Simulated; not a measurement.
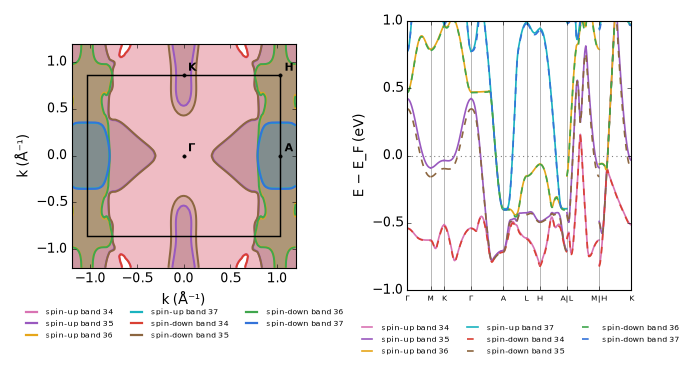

ZrCo3B2 (P6/mmm): cut through the Fermi surface in the plane through Γ, A and K, filled states shaded, and the bands that cross the Fermi level.

Computed with DFT PBE, scalar-relativistic, plane waves, PAW; levels and slopes on a dense k mesh at the converged density. Collinear spin polarisation. The levels come from a k mesh of 24×24×34 points. Unrelaxed database geometry.

> For each band, read its level at the labelled points (eV from the Fermi level).

```
             band      Γ      A      K      H      M      L
  spin-up band 34  −0.54  −0.70  −0.51  −0.81  −0.63  −0.61
  spin-up band 35  +0.42  −0.70  −0.04  −0.49  −0.09  −0.42
  spin-up band 36  +0.47  −0.39  +0.97  −0.06  +0.79  −0.15
  spin-up band 37  +0.78  −0.39  +0.97  +0.94  above  +0.99
spin-down band 34  −0.54  −0.72  −0.52  −0.82  −0.63  −0.62
spin-down band 35  +0.35  −0.72  −0.10  −0.49  −0.16  −0.44
spin-down band 36  +0.47  −0.40  +0.97  −0.06  +0.78  −0.15
spin-down band 37  +0.78  −0.40  +0.97  +0.93  above  +0.98
```

Negative values are filled states; "above" and "below" lie outside the plotted window.

Spin-orbit coupling is left out; with Zr it can split, shift or remove sheets.

Run time: the run behind this (6 atoms in its input) took 6.2 min (wall time) on 2 threads of Arm Neoverse N1, with a peak memory of 2.3 GiB. The command was `dft run input.yaml --threads 2 --pin off --max-ram 5120MiB --backend cpu --events-out ev --progress --plain --runs-dir out`. The host was shared with other jobs. The program was a development build.
